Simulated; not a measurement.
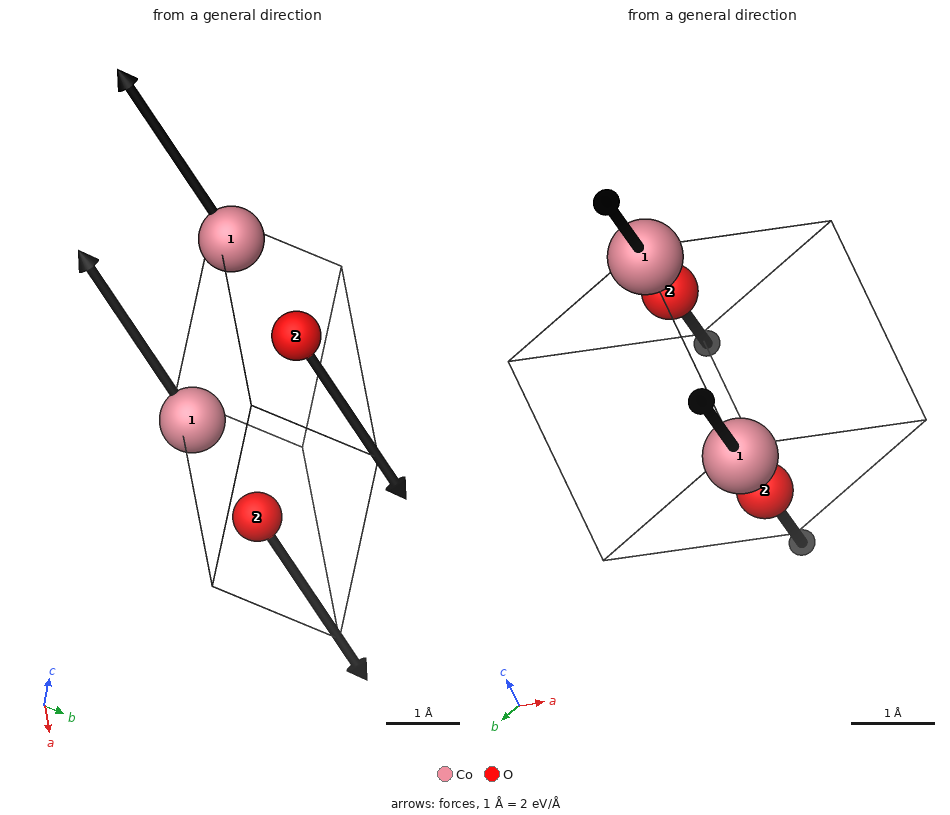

The image is a spheres-only drawing of a crystal, viewed from two general directions. Atoms at the boundary of the simulation cell (the box) are drawn once for each face, edge or corner they touch. The arrows are the computed forces on the atoms.

System: CoO. All computed values are from DFT PBE, scalar-relativistic, plane waves, PAW. Settings: a kinetic-energy cutoff of 420 eV, the zone sampled with 22×22×22 points, Gaussian smearing of 0.15 eV, collinear spins.

Is the structure at a minimum of the energy?

No. The atoms still feel forces of up to about 5 eV/Å, far above a usual threshold of 0.01 to 0.03 eV/Å.

Name the atom under the greatest force.

Co1 and O2, about 5 eV/Å.

The structure was taken from a structure as deposited in the Crystallography Open Database. The cell was then strained or its atoms displaced on purpose. It was run through an electronic-structure code as a DFT input.

Cost: the PBE single point behind this (2 atoms in its input) needed 2.1 min of wall time on one thread of Arm Neoverse V2, with a peak memory of 0.82 GiB. The host was shared, so the time is rough. The program was a development build.
